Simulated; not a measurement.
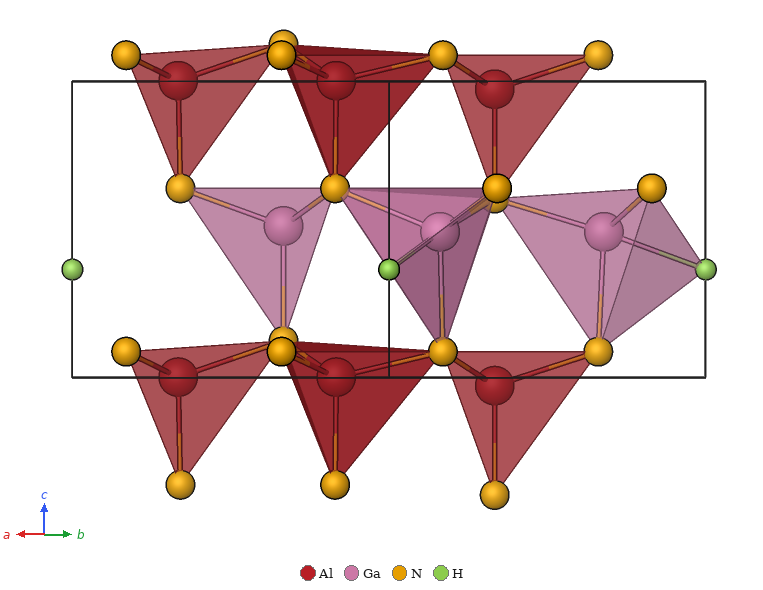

View along [110], drawn as a polyhedral model. One conventional unit cell is framed, with atoms on its boundary repeated. Some neighbours outside the box are added.

Lattice: a = 6.34 Å, b = 6.34 Å, c = 5.14 Å, α = 90.00°, β = 90.00°, γ = 120.00°.

Treated as bonds: Al–N up to 2.38 Å, Ga–H up to 2.09 Å, Ga–N up to 2.50 Å (cut-off distances).

The composition is Al4Ga4HN8.

What does the coordination shell of Al look like?

Each Al has four N in a distorted tetrahedral arrangement at about 1.9 Å.

Describe the connectivity.

The bonds build a three-dimensional framework.

Provenance: a structure listed in the Materials Project, repeated into a supercell with a point defect put in. The atoms were relaxed in a fixed cell with DFT PBE, scalar-relativistic, plane waves, PAW.

The PBE relaxation behind this (17 atoms in its input) took 7 s on 4 threads of Arm Neoverse N1, with a peak memory of 0.43 GiB. The host was shared with other jobs. The program was a development build.
